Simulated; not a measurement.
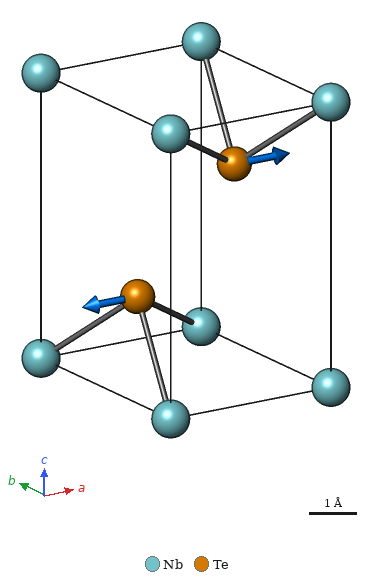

The lowest optical mode of a crystal of NbTe2, space group P-3m1 (No. 164), at the zone centre. The blue arrows give the relative displacements of the atoms. A ball-and-stick model of the cell of the calculation, seen from a free direction.

Theory: DFT PBE, scalar-relativistic, plane waves, PAW.

Input
```yaml
crystal:
  lattice:
    - [3.678773502, 2.9e-09, 0.0]
    - [-1.8393867535, 3.1859113061, 0.0]
    - [0.0, 0.0, 7.3868821418]
  atoms:
    - { symbol: Nb, position: [0.0, 0.0, 0.0] }
    - { symbol: Te, position: [0.6666666667, 0.3333333333, 0.7496926878] }
    - { symbol: Te, position: [0.3333333333, 0.6666666667, 0.2503073122] }
basis:
  ecutwfc: 420
kpoints:
  mp_grid: { grid: [12, 12, 8] }
hamiltonian:
  xc: pbe
scf:
  occupations: { method: fermi_dirac, width: 0.15 }
output:
  eigenvalues: true
phonons:
  method: dfpt
  eigenvectors: true
  qmesh: [2, 2, 1]
  temperatures: { t_max: 1000, t_step: 100 }
  qpath:
    path:
      - [[0.0, 0.0, 0.0], [0.5, 0.0, 0.0], [0.33333333, 0.33333333, 0.0], [0.0, 0.0, 0.0], [0.0, 0.0, 0.5], [0.5, 0.0, 0.5], [0.33333333, 0.33333333, 0.5], [0.0, 0.0, 0.5]]
      - [[0.5, 0.0, 0.5], [0.5, 0.0, 0.0]]
      - [[0.33333333, 0.33333333, 0.5], [0.33333333, 0.33333333, 0.0]]
    npoints: 8
```

Command:
```bash
dft run input.yaml --threads 1 --pin off --max-ram 2560MiB --backend cpu --events-out ev --progress --plain --runs-dir out
```

The frequencies depend somewhat on the k-mesh and the smearing.

**Is this crystal at a minimum with respect to the drawn distortion?**

Yes: this softest mode has a real frequency, and so have all others here. That speaks for this wave vector alone: the rest of the zone isn't judged here. This is the E_g mode (doubly degenerate; one member of the set is drawn) at 103 cm⁻¹, the lowest optical level, Raman-active by symmetry. The Nb atoms stay at rest; atoms of one kind move against one another, with no net shift of their sublattice.

The PBE phonon run behind this took 4.8 min of wall time on one thread of AMD EPYC 9R45 (Zen 5), with a peak memory of 1.8 GiB. The host was shared, so the time is rough. The program was a development build.
